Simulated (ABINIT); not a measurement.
**TiBr2: optical-spectrum calculation (part 2 of 2)**

The same run, continued: TiBr2 (P-3m1, 3 atoms in the cell); Kohn-Sham DFT of a periodic cell, PBEsol, PseudoDojo NC SR PBEsol v0.4.1 standard, no spin polarisation (ABINIT 10.8.3); cutoff 1034.03 eV, 8×8×4 k-mesh, fermi-dirac of 0.05 eV. The structure derives from an entry of the Crystallography Open Database.

Geometry of the input (Å; fractional positions):
```
3.6290  0.0000  0.0000
-1.8145  3.1428  0.0000
0.0000  0.0000  6.4920
Br 0.6667  0.3333  0.7500
Br 0.3333  0.6667  0.2500
Ti 0.0000  0.0000  0.0000
```

Log, continued:
```
--- !ResultsGS
iteration_state: {dtset: 1, }
comment   : Summary of ground state results
lattice_vectors:
- [  6.8578161,   0.0000000,   0.0000000, ]
- [ -3.4289081,   5.9390430,   0.0000000, ]
- [  0.0000000,   0.0000000,  12.2681020, ]
lattice_lengths: [   6.85782,    6.85782,   12.26810, ]
lattice_angles: [ 90.000,  90.000, 120.000, ] # degrees, (23, 13, 12)
lattice_volume:   4.9966586E+02
convergence: {deltae: -3.439E-12, res2:  2.272E-13, residm:  5.502E-06, diffor: null, }
etotal    :  -9.08488551E+01
entropy   :   0.00000000E+00
fermie    :   2.19649947E-01
cartesian_stress_tensor: # hartree/bohr^3
- [  1.76965929E-04,   0.00000000E+00,   0.00000000E+00, ]
- [  0.00000000E+00,   1.76965929E-04,   0.00000000E+00, ]
- [  0.00000000E+00,   0.00000000E+00,   6.89008924E-05, ]
pressure_GPa:  -4.1467E+00
xred      :
- [  6.6667E-01,   3.3333E-01,   7.5000E-01, Br]
- [  3.3333E-01,   6.6667E-01,   2.5000E-01, Br]
- [  0.0000E+00,   0.0000E+00,   0.0000E+00, Ti]
cartesian_forces: # hartree/bohr
- [  1.83231476E-28,  -1.36014097E-28,   6.52431444E-03, ]
- [ -2.09407402E-28,   1.81352130E-28,  -6.52431444E-03, ]
- [  2.61759252E-29,  -4.53380324E-29,  -0.00000000E+00, ]
force_length_stats: {min:   5.23518504E-29, max:   6.52431444E-03, mean:   4.34954296E-03, }
...

 Integrated electronic density in atomic spheres:
 ------------------------------------------------
 Atom  Sphere_radius  Integrated_density
    1        2.00000          4.21510467
    2        2.00000          4.21510467
    3        2.00000          9.51415322
================================================================================

 ----iterations are completed or convergence reached----

 Mean square residual over all n,k,spin=   16.986E-09; max=  55.016E-07
 reduced coordinates (array xred) for    3 atoms
       0.666666666667      0.333333333333      0.750000000000
       0.333333333333      0.666666666667      0.250000000000
       0.000000000000      0.000000000000      0.000000000000
 rms dE/dt=  3.7732E-02; max dE/dt=  8.0041E-02; dE/dt below (all hartree)
    1      -0.000000000000      0.000000000000     -0.080040955057
    2       0.000000000000     -0.000000000000      0.080040955057
    3       0.000000000000      0.000000000000      0.000000000000

 cartesian coordinates (angstrom) at end:
    1      1.81450000000000     1.04760206346340     4.86900000000000
    2      0.00000000000000     2.09520412692680     1.62300000000000
    3      0.00000000000000     0.00000000000000     0.00000000000000

 cartesian forces (hartree/bohr) at end:
    1      0.00000000000000    -0.00000000000000     0.00652431443717
    2     -0.00000000000000     0.00000000000000    -0.00652431443717
    3      0.00000000000000    -0.00000000000000    -0.00000000000000
 frms,max,avg= 3.0755913E-03 6.5243144E-03   0.000E+00  0.000E+00  0.000E+00 h/b

 cartesian forces (eV/Angstrom) at end:
    1      0.00000000000000    -0.00000000000000     0.33549373745221
    2     -0.00000000000000     0.00000000000000    -0.33549373745221
    3      0.00000000000000    -0.00000000000000    -0.00000000000000
 frms,max,avg= 1.5815326E-01 3.3549374E-01   0.000E+00  0.000E+00  0.000E+00 e/A
 length scales=  6.857816110919  6.857816110919 12.268102009393 bohr
              =  3.629000000000  3.629000000000  6.492000000000 angstroms
 Fermi (or HOMO) energy (hartree) =   0.21965   Average Vxc (hartree)=  -0.35524
 Eigenvalues (hartree) for nkpt=  30  k points:
 kpt#   1, nband= 17, wtk=  0.00781, kpt=  0.0000  0.0000  0.1250 (reduced coord)
  -1.89756   -1.02963   -1.02963   -1.02875   -0.42270   -0.40123   -0.04023    0.05941
   0.05941    0.07469    0.10177    0.10177    0.21282    0.21643    0.21643    0.26748
   0.26751
      occupation numbers for kpt#   1
   2.00000    2.00000    2.00000    2.00000    2.00000    2.00000    2.00000    2.00000
   2.00000    2.00000    2.00000    2.00000    1.95262    1.70445    1.70445    0.00000
   0.00000
 prteigrs : prtvol=0 or 1, do not print more k-points.

--- !EnergyTerms
iteration_state     : {dtset: 1, }
comment             : Components of total free energy in Hartree
kinetic             :  3.24564660037699E+01
hartree             :  2.68085099985592E+01
xc                  : -1.89517276035937E+01
Ewald energy        : -5.32156510714179E+01
psp_core            :  1.90800354742738E+00
local_psp           : -8.46160079772104E+01
non_local_psp       :  4.76262591266414E+00
internal            : -9.08477811898013E+01
'-kT*entropy'       : -1.07393468008352E-03
total_energy        : -9.08488551244814E+01
total_energy_eV     : -2.47212328679743E+03
band_energy         : -1.08140461413710E+01
...

 Cartesian components of stress tensor (hartree/bohr^3)
  sigma(1 1)=  1.76965929E-04  sigma(3 2)=  0.00000000E+00
  sigma(2 2)=  1.76965929E-04  sigma(3 1)=  0.00000000E+00
  sigma(3 3)=  6.89008924E-05  sigma(2 1)=  0.00000000E+00

-Cartesian components of stress tensor (GPa)         [Pressure= -4.1467E+00 GPa]
- sigma(1 1)=  5.20651739E+00  sigma(3 2)=  0.00000000E+00
- sigma(2 2)=  5.20651738E+00  sigma(3 1)=  0.00000000E+00
- sigma(3 3)=  2.02713424E+00  sigma(2 1)=  0.00000000E+00

================================================================================
== DATASET  2 ==================================================================

--- !DatasetInfo
iteration_state: {dtset: 2, }
dimensions: {natom: 3, nkpt: 30, mband: 23, nsppol: 1, nspinor: 1, nspden: 1, mpw: 5638, }
cutoff_energies: {ecut:  38.0, pawecutdg:  -1.0, }
electrons: {nelect:   2.60000000E+01, charge:   0.00000000E+00, occopt:   3.00000000E+00, tsmear:   1.83746611E-03, }
meta: {optdriver: 0, ionmov: 0, optcell: 0, iscf: -3, paral_kgb: 0, }
...

 mkfilename : getden/=0, take file _DEN from output of DATASET   1.

 Real(R)+Recip(G) space primitive vectors, cartesian coordinates (Bohr,Bohr^-1):
 R(1)=  6.8578161  0.0000000  0.0000000  G(1)=  0.1458190  0.0841886  0.0000000
 R(2)= -3.4289081  5.9390430  0.0000000  G(2)=  0.0000000  0.1683773  0.0000000
 R(3)=  0.0000000  0.0000000 12.2681020  G(3)=  0.0000000  0.0000000  0.0815122
 Unit cell volume ucvol=  4.9966586E+02 bohr^3
 Angles (23,13,12)=  9.00000000E+01  9.00000000E+01  1.20000000E+02 degrees

 getcut: wavevector=  0.0000  0.0000  0.0000  ngfft=  40  40  72
         ecut(hartree)=     38.000   => boxcut(ratio)=   2.10193
--------------------------------------------------------------------------------

================================================================================

--- !BeginCycle
iteration_state: {dtset: 2, }
solver: {iscf: -3, nstep: 120, nline: 4, wfoptalg: 0, }
tolerances: {tolwfr: 1.00E-12, }
...

     iter   Etot(hartree)      deltaE(h)  residm     vres2
 Non-SCF case, kpt    1 (  0.00000  0.00000  0.12500), residuals and eigenvalues=
  6.30E-13  5.78E-13  4.12E-13  7.36E-13  6.02E-13  2.18E-13  4.18E-13  7.42E-13
  3.56E-13  1.95E-13  4.23E-13  4.18E-13  4.17E-13  8.12E-13  5.71E-13  7.05E-13
  4.16E-13  1.77E-13  2.75E-13  9.56E-12  4.16E-10  9.37E-08  6.25E-05
 -1.8976E+00 -1.0296E+00 -1.0296E+00 -1.0288E+00 -4.2270E-01 -4.0123E-01
 -4.0234E-02  5.9410E-02  5.9410E-02  7.4691E-02  1.0177E-01  1.0177E-01
  2.1282E-01  2.1643E-01  2.1643E-01  2.6748E-01  2.6748E-01  2.9731E-01
  3.4919E-01  4.9919E-01  4.9919E-01  5.1827E-01  5.4145E-01
 prteigrs : prtvol=0 or 1, do not print more k-points.

--- !ResultsGS
iteration_state: {dtset: 2, }
comment   : Summary of ground state results
lattice_vectors:
- [  6.8578161,   0.0000000,   0.0000000, ]
- [ -3.4289081,   5.9390430,   0.0000000, ]
- [  0.0000000,   0.0000000,  12.2681020, ]
lattice_lengths: [   6.85782,    6.85782,   12.26810, ]
lattice_angles: [ 90.000,  90.000, 120.000, ] # degrees, (23, 13, 12)
lattice_volume:   4.9966586E+02
convergence: {deltae:  0.000E+00, res2:  0.000E+00, residm:  9.995E-13, diffor:  0.000E+00, }
etotal    :  -9.08488551E+01
entropy   :   0.00000000E+00
fermie    :   2.19649950E-01
cartesian_stress_tensor: null
pressure_GPa: null
xred      :
- [  6.6667E-01,   3.3333E-01,   7.5000E-01, Br]
- [  3.3333E-01,   6.6667E-01,   2.5000E-01, Br]
- [  0.0000E+00,   0.0000E+00,   0.0000E+00, Ti]
cartesian_forces: null
force_length_stats: {min: null, max: null, mean: null, }
...

 Integrated electronic density in atomic spheres:
 ------------------------------------------------
 Atom  Sphere_radius  Integrated_density
    1        2.00000          4.21510468
    2        2.00000          4.21510468
    3        2.00000          9.51415299
================================================================================

 ----iterations are completed or convergence reached----

 Mean square residual over all n,k,spin=   52.149E-14; max=  99.948E-14
 reduced coordinates (array xred) for    3 atoms
       0.666666666667      0.333333333333      0.750000000000
       0.333333333333      0.666666666667      0.250000000000
       0.000000000000      0.000000000000      0.000000000000

 cartesian coordinates (angstrom) at end:
    1      1.81450000000000     1.04760206346340     4.86900000000000
    2      0.00000000000000     2.09520412692680     1.62300000000000
    3      0.00000000000000     0.00000000000000     0.00000000000000
 length scales=  6.857816110919  6.857816110919 12.268102009393 bohr
              =  3.629000000000  3.629000000000  6.492000000000 angstroms
 Eigenvalues (hartree) for nkpt=  30  k points:
 kpt#   1, nband= 23, wtk=  0.00781, kpt=  0.0000  0.0000  0.1250 (reduced coord)
  -1.89756   -1.02963   -1.02963   -1.02875   -0.42270   -0.40123   -0.04023    0.05941
   0.05941    0.07469    0.10177    0.10177    0.21282    0.21643    0.21643    0.26748
   0.26748    0.29731    0.34919    0.49919    0.49919    0.51827    0.54145
      occupation numbers for kpt#   1
   2.00000    2.00000    2.00000    2.00000    2.00000    2.00000    2.00000    2.00000
   2.00000    2.00000    2.00000    2.00000    1.95262    1.70445    1.70445    0.00000
   0.00000    0.00000    0.00000    0.00000    0.00000    0.00000    0.00000
 prteigrs : prtvol=0 or 1, do not print more k-points.

--- !EnergyTerms
iteration_state     : {dtset: 2, }
comment             : Components of total free energy in Hartree
kinetic             :  3.24564647554503E+01
hartree             :  2.68085099985592E+01
xc                  : -1.89517276035937E+01
Ewald energy        : -5.32156510714179E+01
psp_core            :  1.90800354742738E+00
local_psp           : -8.46160079772104E+01
non_local_psp       :  4.76262641224977E+00
internal            : -9.08477819385353E+01
'-kT*entropy'       : -1.07393467317515E-03
total_energy        : -9.08488558732085E+01
...

--- !EnergyTermsDC
iteration_state     : {dtset: 2, }
comment             : '"Double-counting" decomposition of free energy'
band_energy         : -1.08140461030433E+01
Ewald energy        : -5.32156510714179E+01
psp_core            :  1.90800354742738E+00
xc_dc               : -2.87260875627699E+01
internal            : -9.08477811898037E+01
'-kT*entropy'       : -1.07393467317515E-03
total_energy_dc     : -9.08488551244768E+01
...

================================================================================
== DATASET  3 ==================================================================

--- !DatasetInfo
iteration_state: {dtset: 3, }
dimensions: {natom: 3, nkpt: 30, mband: 19, nsppol: 1, nspinor: 1, nspden: 1, mpw: 5638, }
cutoff_energies: {ecut:  38.0, pawecutdg:  -1.0, }
electrons: {nelect:   2.60000000E+01, charge:   0.00000000E+00, occopt:   3.00000000E+00, tsmear:   1.83746611E-03, }
meta: {optdriver: 8, wfk_task: 7, }
...

 mkfilename : getwfk/=0, take file _WFK from output of DATASET   2.

--------------------------------------------------------------------------------

 Computation of velocity matrix elements (DDK)

 Parameters extracted from the Abinit header:
    ecut:     38.0
    nkpt:    256
    mband:   23
    nsppol:  1
    nspinor: 1
    useylm:  0
    inclvkb: 2
    bmin: 1, bmax: 23
    Computing diagonal and off-diagonal matrix elements
    Between band index bmin: 1, bmax: 23

== END DATASET(S) ==============================================================
================================================================================

 -outvars: echo values of variables after computation  --------
            acell      6.8578161109E+00  6.8578161109E+00  1.2268102009E+01 Bohr
           etotal1    -9.0848855124E+01
           etotal2    -9.0848855124E+01
           etotal3     0.0000000000E+00
            fcart1     1.8323147639E-28 -1.3601409713E-28  6.5243144372E-03
                      -2.0940740159E-28  1.8135212951E-28 -6.5243144372E-03
                       2.6175925198E-29 -4.5338032378E-29 -0.0000000000E+00
            fcart3     0.0000000000E+00  0.0000000000E+00  0.0000000000E+00
                       0.0000000000E+00  0.0000000000E+00  0.0000000000E+00
                       0.0000000000E+00  0.0000000000E+00  0.0000000000E+00
            rprim      1.0000000000E+00  0.0000000000E+00  0.0000000000E+00
                      -5.0000000000E-01  8.6602540380E-01  0.0000000000E+00
                       0.0000000000E+00  0.0000000000E+00  1.0000000000E+00
           strten1     1.7696592910E-04  1.7696592896E-04  6.8900892420E-05
                       0.0000000000E+00  0.0000000000E+00  0.0000000000E+00
           strten3     0.0000000000E+00  0.0000000000E+00  0.0000000000E+00
                       0.0000000000E+00  0.0000000000E+00  0.0000000000E+00
           xangst      1.8145000000E+00  1.0476020635E+00  4.8690000000E+00
                       1.1183973828E-17  2.0952041269E+00  1.6230000000E+00
                       0.0000000000E+00  0.0000000000E+00  0.0000000000E+00
             xred      6.6666666667E-01  3.3333333333E-01  7.5000000000E-01
                       3.3333333333E-01  6.6666666667E-01  2.5000000000E-01
                       0.0000000000E+00  0.0000000000E+00  0.0000000000E+00
 Calculation completed.
```

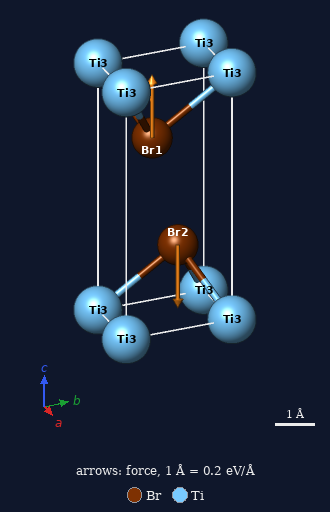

Figure 1. Forces on the atoms as orange arrows (ball-and-stick view of the cell of the calculation, seen slightly off an axis; atoms are numbered from 1 in the order of the input). The largest act on Br1, Br2 (0.34 eV/Å). The geometry is not a stationary point of this energy.

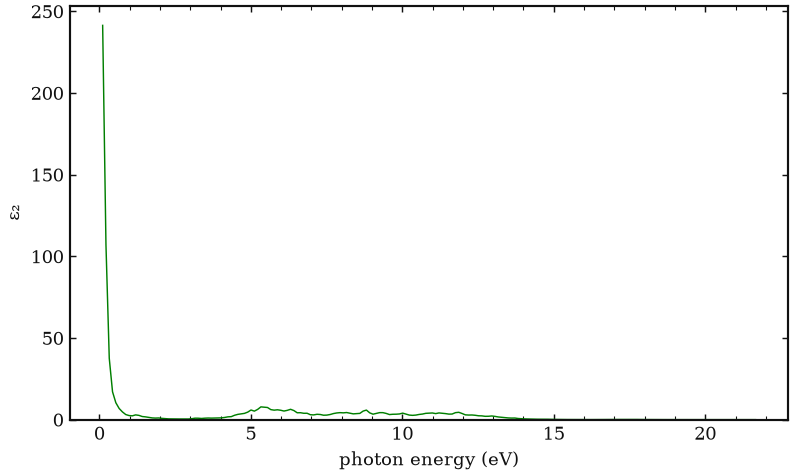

Figure 2. Imaginary part of the dielectric function (first component that the program prints). The highest peak, 241.4, lies at 0.11 eV.

Cost: the ABINIT run behind this (3 atoms in its input) took 4.4 min on one thread of Arm Neoverse V2. The host was shared with other jobs.
